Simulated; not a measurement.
# BaRuO₃: what the fields show

```
CELL_PARAMETERS angstrom
3.81248 0.00000 0.00000
0.00000 3.81248 0.00000
0.00000 0.00000 3.81248
ATOMIC_POSITIONS crystal
Ba 0.00000 0.00000 0.00000
Ru 0.50000 0.50000 0.50000
O 0.00000 0.50000 0.50000
O 0.50000 0.00000 0.50000
O 0.50000 0.50000 0.00000
```

Space group Pm-3m; a cell that goes back to a database of computed crystals (as listed there, or changed since), not necessarily the ambient phase; computed pressure about 30 GPa in this cell.

Level of theory: Kohn-Sham DFT of a periodic cell, PBEsol, built-in PAW.

In a PAW calculation such maps are meaningful between the atoms, not at the nuclei.

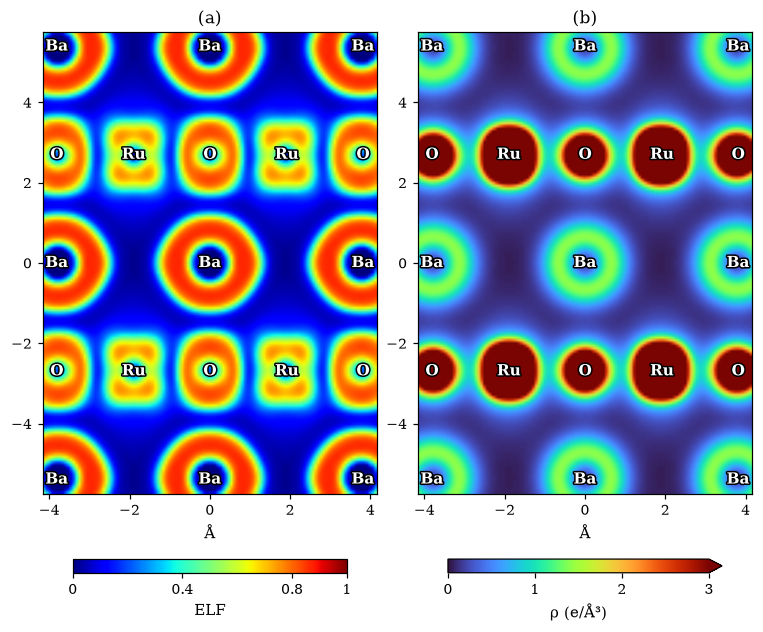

Figure 1. (a) ELF; (b) valence charge density (pseudo) on the (101̄) plane of the conventional cell.

Question: What do the fields say about this system?

Answer: The section cuts through Ba, Ru and O sites.
Ru–O (1.91 Å): ρ at the midpoint is about 0.98 e/Å³; the ELF peaks at about 0.80 in the valence shell of O, 0.6 Å from its nucleus, and is about 0.15 at the midpoint (no localised pair shows between them).
Ba–O (2.70 Å): the density is about 0.26 e/Å³ at the midpoint, with its minimum of 0.23 e/Å³ about 1.5 Å from Ba; the ELF is about 0.15 at the midpoint; no shared electron pair shows on this line.
Between the atoms the lowest density in this plane is 0.05 e/Å³.
The features right at Ba and Ru lie inside the PAW spheres, where the map follows smoothed inner orbitals and isn't to be read closely.

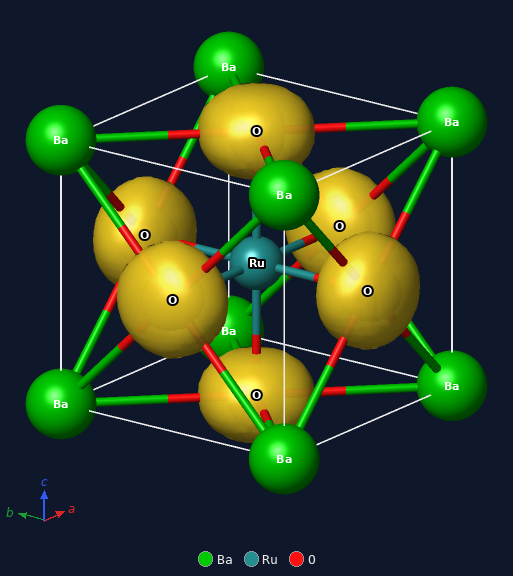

Figure 2. Isosurface of the electron localisation function at 0.75 (yellow), seen at an oblique angle. Only the valence region is drawn (cores and ρ < 0.01 e/Å³ removed). Sticks mark near contacts.

Question: What do the ELF domains correspond to?

Answer: At this value the surface marks out three regions wrapped around O (the valence shell of each), counted in one cell of 5 atoms. Regions shared between cells count once.

Question: Metal or insulator at this level of theory?

Answer: It has no gap at the Fermi level in this calculation; for some compounds with open d or f shells that is a failure of the functional, or of the magnetic order tried, and not a property.

A run of the PBEsol cell relaxation behind this (5 atoms in its input) took 32 s (wall time) on one thread of Intel Xeon at 2.3 GHz, with a peak memory of 0.43 GiB. Command: `dft run input.yaml --threads 1 --pin off --max-ram 3584MiB --backend cpu --events-out ev --progress --plain --runs-dir out`. The host was shared, and the program was a development build.
